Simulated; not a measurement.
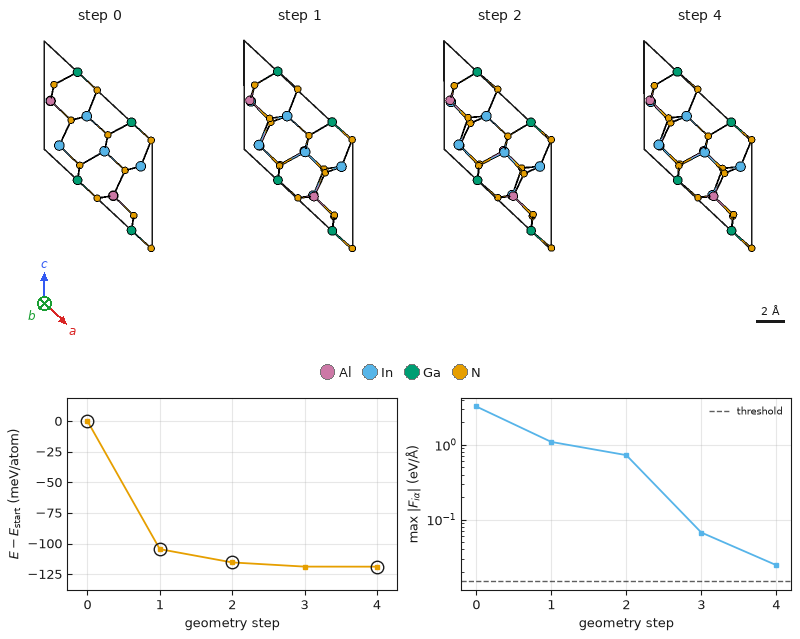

Frames of a relaxation of crystalline AlIn2GaN4 (set up in Cm), marked on the history of the run. A ball-and-stick model of the conventional cell (2 times the calculation's cell) (origin shifted), seen along the b axis. Lengths and directions refer to the drawn axes.

Case: 4 of 6 Al sites taken by In, cell and atoms relaxed.

Theory: DFT r2SCAN, scalar-relativistic, plane waves, PAW. Settings: plane-wave cutoff 500 eV; k-point mesh 8 × 8 × 8; occupations gaussian; smearing width 0.01 eV; no spin polarisation; cell and atoms relaxed; force threshold 0.015 eV/Å; at most 60 steps.

**What happens along the run?**

The run was cut off at its time limit before it had confirmed the relaxation, so the last structure need not be the relaxed one. An N atom moves most relative to the cell: 0.23 Å along −a. By element the largest moves are N 0.23 Å, In 0.08 Å, Al 0.04 Å, Ga 0.03 Å. The volume changes by +0.1 %, with a 10.815 → 10.830 Å (+0.1 %), b 6.678 → 6.688 Å (+0.2 %), c 7.929 → 7.957 Å (+0.4 %), β 132.9° → 133.2°. Some distances before and after: Al–N 2.067 → 1.878 Å, Al–N 2.050 → 1.868 Å, Al–N 2.053 → 1.906 Å, Al–N 2.067 → 1.925 Å. Bond angles that change, for instance: N–In–N 108.8° → 117.6°, N–In–N 110.1° → 118.2°, N–In–N 108.8° → 101.4°. The space group stays Cm (No. 8). After 4 geometry steps the energy has fallen by 119 meV per atom. The largest force component goes from 3.3 to 0.025 eV/Å. The pressure goes from 3.79 to −0.03 GPa. From step 0 to 1: an N atom moves most (0.17 Å), volume +1.8 %, energy −105 meV per atom. From step 1 to 2: an N atom moves most (0.11 Å), volume −2.6 %, energy −10.9 meV per atom. From step 2 to 4: an N atom moves most (0.04 Å), volume +0.9 %, energy −3.5 meV per atom.

Run time: the r2SCAN cell relaxation behind this (16 atoms in its input) was stopped at its time limit after 16 min of wall time on 2 threads of virtual AMD Turin (Zen 5), with a peak memory of 2.6 GiB. Command: `dft run input.yaml --threads 2 --pin off --max-ram 5120MiB --backend cpu --events-out ev --progress --plain --runs-dir out`. The host was shared with other jobs. The program was a development build.
